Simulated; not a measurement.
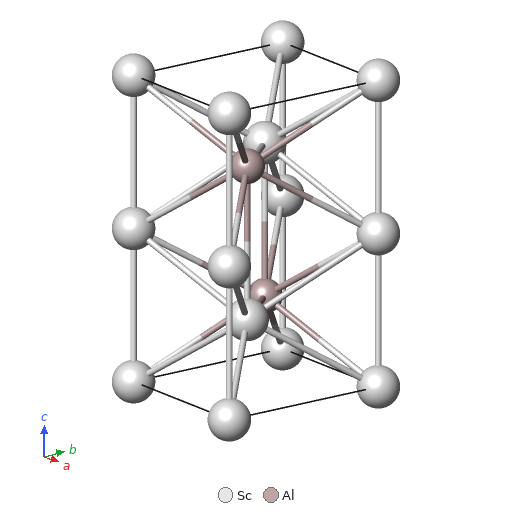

System: Sc₂Al, space group P6_3/mmc (No. 194). The picture shows the cell.

Starting cell:
```
CELL_PARAMETERS angstrom
4.89923 0.00000 0.00000
-2.44961 4.24286 0.00000
0.00000 0.00000 6.17163
ATOMIC_POSITIONS crystal
Sc 0.00000 0.00000 0.00000
Sc 0.00000 0.00000 0.50000
Sc 0.33333 0.66667 0.75000
Sc 0.66667 0.33333 0.25000
Al 0.33333 0.66667 0.25000
Al 0.66667 0.33333 0.75000
```

Method: harmonic phonon frequencies at the irreducible points of a q mesh with atoms at rest in the given cell, q in fractions of the reciprocal cell vectors, no long-range term at q = 0, imaginary frequencies are negative, the first points where there are many; plane waves with PAW datasets. Level: PBE, no spin polarisation.

```tsv
setting	value
wave cutoff	420 eV
k mesh	12×12×6
occupations	Fermi–Dirac
smearing width	0.15 eV
pressure	0 GPa
phonon method	linear response
q mesh	2×2×1
```

Predict the phonon frequencies at several wave vectors (in fractions of the reciprocal vectors of the given cell).

No frequency is imaginary, so the structure is stable to these displacements at the wave vectors computed. The highest mode among the wave vectors computed lies at 299.6 cm⁻¹, at (0 −0.5 0).

```json
{"at": "(0 0 0)", "frequency (cm⁻¹)": "0.0"}
{"at": "(0 0 0)", "frequency (cm⁻¹)": "0.0"}
{"at": "(0 0 0)", "frequency (cm⁻¹)": "0.0"}
{"at": "(0 0 0)", "frequency (cm⁻¹)": "93.2"}
{"at": "(0 0 0)", "frequency (cm⁻¹)": "141.4"}
{"at": "(0 0 0)", "frequency (cm⁻¹)": "141.4"}
{"at": "(0 0 0)", "frequency (cm⁻¹)": "164.4"}
{"at": "(0 0 0)", "frequency (cm⁻¹)": "164.4"}
{"at": "(0 0 0)", "frequency (cm⁻¹)": "198.0"}
{"at": "(0 0 0)", "frequency (cm⁻¹)": "200.1"}
{"at": "(0 0 0)", "frequency (cm⁻¹)": "200.1"}
{"at": "(0 0 0)", "frequency (cm⁻¹)": "217.0"}
{"at": "(0 0 0)", "frequency (cm⁻¹)": "220.8"}
{"at": "(0 0 0)", "frequency (cm⁻¹)": "233.3"}
{"at": "(0 0 0)", "frequency (cm⁻¹)": "290.9"}
{"at": "(0 0 0)", "frequency (cm⁻¹)": "290.9"}
{"at": "(0 0 0)", "frequency (cm⁻¹)": "295.8"}
{"at": "(0 0 0)", "frequency (cm⁻¹)": "295.8"}
{"at": "(0 -0.5 0)", "frequency (cm⁻¹)": "43.7"}
{"at": "(0 -0.5 0)", "frequency (cm⁻¹)": "99.5"}
{"at": "(0 -0.5 0)", "frequency (cm⁻¹)": "112.4"}
{"at": "(0 -0.5 0)", "frequency (cm⁻¹)": "125.3"}
{"at": "(0 -0.5 0)", "frequency (cm⁻¹)": "128.1"}
{"at": "(0 -0.5 0)", "frequency (cm⁻¹)": "139.9"}
{"at": "(0 -0.5 0)", "frequency (cm⁻¹)": "152.7"}
{"at": "(0 -0.5 0)", "frequency (cm⁻¹)": "163.8"}
{"at": "(0 -0.5 0)", "frequency (cm⁻¹)": "171.7"}
{"at": "(0 -0.5 0)", "frequency (cm⁻¹)": "171.8"}
{"at": "(0 -0.5 0)", "frequency (cm⁻¹)": "191.1"}
{"at": "(0 -0.5 0)", "frequency (cm⁻¹)": "216.5"}
{"at": "(0 -0.5 0)", "frequency (cm⁻¹)": "221.0"}
{"at": "(0 -0.5 0)", "frequency (cm⁻¹)": "243.8"}
{"at": "(0 -0.5 0)", "frequency (cm⁻¹)": "264.4"}
{"at": "(0 -0.5 0)", "frequency (cm⁻¹)": "273.2"}
{"at": "(0 -0.5 0)", "frequency (cm⁻¹)": "295.6"}
{"at": "(0 -0.5 0)", "frequency (cm⁻¹)": "299.6"}
```

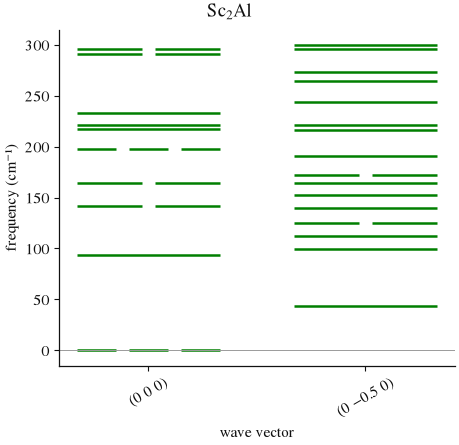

Imaginary frequencies are drawn as negative.

Caveats: metal sensitive to the k mesh.

The PBE phonon run behind this took 37 min (wall time) on one thread of Intel Xeon Platinum 8488C (Sapphire Rapids), with a peak memory of 2.1 GiB. Launch command: `dft run input.yaml --threads 1 --pin off --max-ram 2560MiB --backend cpu --events-out ev --progress --plain --runs-dir out`. The host was shared, and the program was a development build.
